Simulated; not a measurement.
Input structure:

```
In Ga N
1.0
     3.17101    0.00000    0.00000
    -1.58550    2.74617    0.00000
     0.00000    0.00000   10.33606
In Ga N
3 1 4
Cartesian
  0.0000 0.0000 7.7452
  0.0000 1.8308 0.0894
  0.0000 1.8308 5.0629
  0.0000 0.0000 2.5517
  0.0000 0.0000 0.7762
  0.0000 0.0000 5.7656
  0.0000 1.8308 3.0605
  0.0000 1.8308 8.4455
```

What crystal do these data define?

It has the composition In$_{3}$GaN$_{4}$. Space group: P3m1 (No. 156). Lattice: primitive hexagonal. With Z = 1, the cell contains 3 In, 1 Ga, 4 N. Each In atom has four N in a tetrahedral arrangement at 1.96 to 2.00 Å around it. Ga is coordinated by four N in a distorted tetrahedral arrangement at 1.78 to 1.90 Å. By contacts within bonding range, the coordination numbers are N 4. The bonds build a three-dimensional framework.

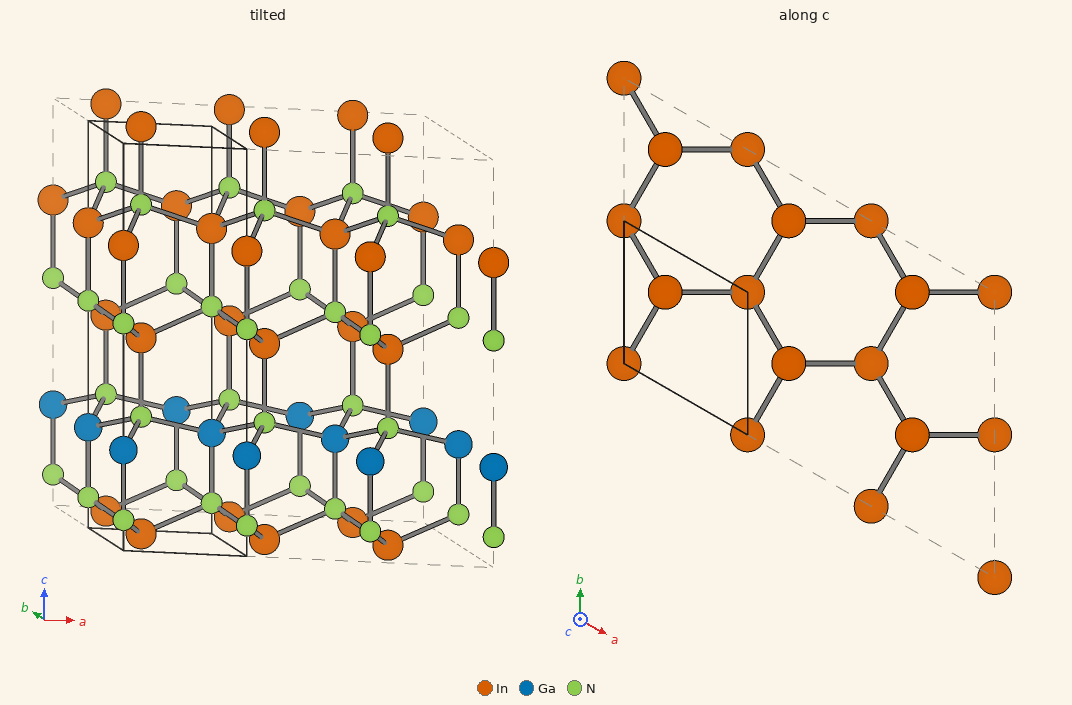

Ball-and-stick model, viewed slightly off an axis and along the c axis. The solid box is one conventional unit cell, and 3×2×1 cells are shown. Colours: indium orange, gallium blue, nitrogen green.

The initial geometry was a structure listed in the Materials Project. The cell was then strained or its atoms displaced on purpose. It went into a calculation with the program.

At this level of theory the run's own cell isn't at rest (compressed, at 64 GPa and force components up to 1.3 eV/Å), so its distances can differ from those at equilibrium, the more so the softer the solid.

The PBEsol single point behind this (8 atoms in its input) took 14 s of wall time on 2 threads of Arm Neoverse V1, with a peak memory of 0.46 GiB. The command was `dft run input.yaml --threads 2 --pin off --max-ram 5120MiB --backend cpu --events-out ev --progress --plain --runs-dir out`. The host was shared, so the time is rough. The program was a development build.
